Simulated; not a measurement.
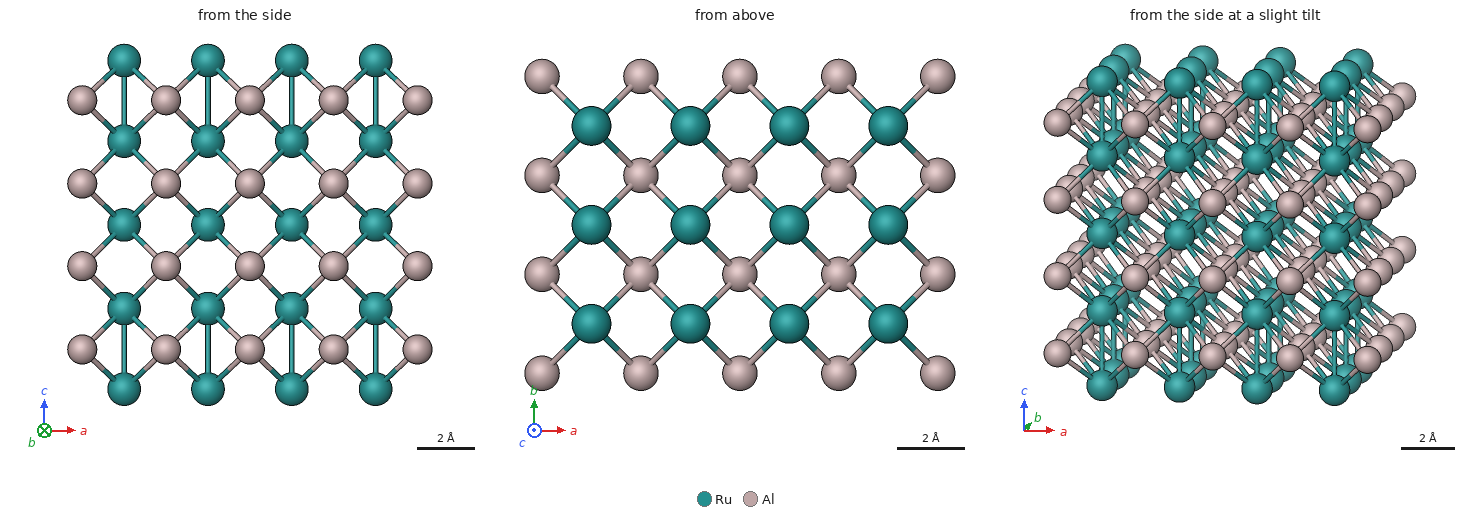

A ball-and-stick picture of a periodic slab, seen from the side, from above and from the side at a slight tilt. The surface normal points up in side views; the vacuum is left out. 4×3 cells are drawn in the plane, with atoms at the edges repeated.

The cell holds 4 Al, 5 Ru. The slab was cut from bulk AlRu (Pm-3m).

Give the termination of both faces.

Answer. The top face ends in Ru, the bottom face in Ru. The two faces are alike.

Give the thickness from the bottom atom to the top atom.

Answer. About 12 Å from the lowest to the highest atom.

What is the stacking of atomic planes, top to bottom?

Answer. Nine planes: Ru / Al / Ru / Al / Ru / Al / Ru / Al / Ru.

Along which plane was the crystal cut?

Answer. (1 0 0).

The structure was taken from a structure based on an entry of the Crystallography Open Database, from which, or from its relaxed cell, a slab was cut. The atoms were relaxed in a fixed cell with the program, DFT r2SCAN, scalar-relativistic, plane waves, PAW.

Time and hardware: the r2SCAN relaxation behind this (9 atoms in its input) took 97 s (wall time) on 2 threads of Intel Xeon 6975P-C (Granite Rapids), with a peak memory of 1.2 GiB. The host was shared, so the time is rough. The program was a development build.
